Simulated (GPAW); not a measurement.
System: Ga, space group I4/mmm (No. 139).

The given structure:
```yaml
crystal:
  lattice:
    - [-1.38440, 1.38440, 2.31122]
    - [1.38440, -1.38440, 2.31122]
    - [1.38440, 1.38440, -2.31122]
  atoms:
    - { symbol: Ga, position: [0.00000, 0.00000, 0.00000] }
```

Calculation (GPAW 26.7.0): PAW DFT in plane waves, on a grid or in atomic orbitals, no spin polarisation; energies at scaled volumes of the given cell, shape and fractions fixed, counted from the fit's minimum, third-order Birch-Murnaghan fit. Level: PBEsol.

k mesh 13×13×13; occupations Fermi–Dirac; smearing width 0.05 eV; potentials PAW data sets made by gpaw setup for the functional; wave cutoff 600 eV; program settings basis pw.

Predict the energy and pressure against volume. The volume takes the values 16.66, 17.01, 17.36, 17.72, 18.07, 18.43, 18.78 Å³/atom.

A third-order Birch–Murnaghan fit gives V0 = 17.74 Å³/atom, B0 = 65.2 GPa and B′ = 5.4. The energy is 15.41 meV/atom at volume 16.66 Å³/atom and 11.04 meV/atom at 18.78 Å³/atom; the lowest computed point is at volume 17.72 Å³/atom (0.00 meV/atom), and no other minimum shows. The pressure falls from 4.84 GPa at volume 16.66 Å³/atom to −3.18 GPa at 18.78 Å³/atom, and changes sign near 17.74 Å³/atom.

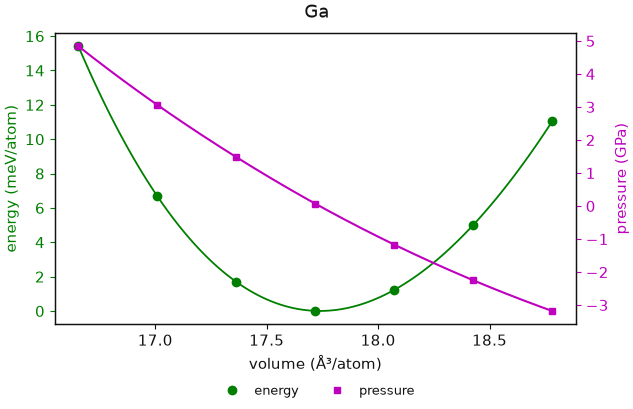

Limits of the calculation: the atomic fractions, and in a volume scan the shape, are frozen while scaling, which makes layered, chain and framework solids too stiff.

The PBEsol equation of state behind this took 2.2 min of wall time on one thread of Arm Neoverse V1. The host was shared with other jobs, which can slow a run.
